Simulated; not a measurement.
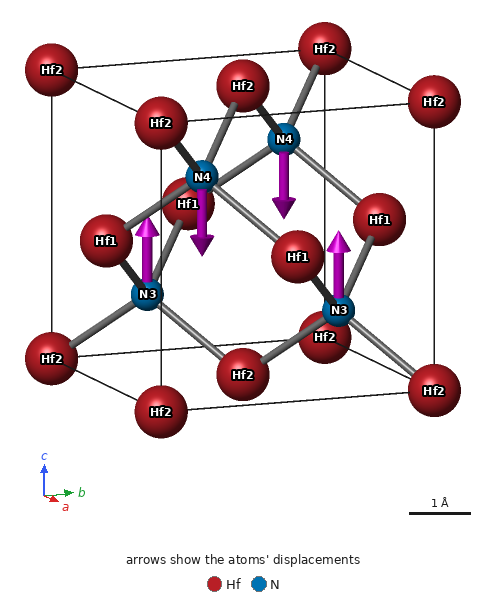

Phonons of a crystal of HfN, space group F-43m (No. 216), at the zone centre of a doubled cell. The levels lie at 121 (×2), 179, 503 (×2), 516 (×2), 517, 612 cm⁻¹. One mode is drawn. Displacements are drawn as purple arrows; their common scale and sign are arbitrary. Style: ball-and-stick. Shown: the conventional cell (2 times the calculation's cell), slightly off an axis. Lengths and directions refer to the drawn axes.

Method: DFT PBEsol, scalar-relativistic, plane waves, PAW. Set-up: plane-wave cutoff 420 eV; k-point mesh 18 × 18 × 12; occupations gaussian; smearing width 0.15 eV; no spin polarisation.

### Which of these frequencies is the drawn mode's?

The level at 612 cm⁻¹. This is a non-degenerate mode, the highest level (the three translations aside). The Hf atoms stay at rest; atoms of one kind move against one another, with no net shift of their sublattice. It changes sign from one half of the doubled cell to the other: it belongs to the zone boundary, q = (0, 1/2, 1/2) in the reciprocal vectors of the undoubled cell.

The PBEsol phonon run behind this took 6.6 min on 2 threads of Intel Xeon Platinum 8259CL (Skylake/Cascade Lake), with a peak memory of 2 GiB. The command was `dft run input.yaml --threads 2 --pin off --max-ram 5120MiB --backend cpu --events-out ev --progress --plain --runs-dir out`. The host was shared with other jobs. The program was a development build.
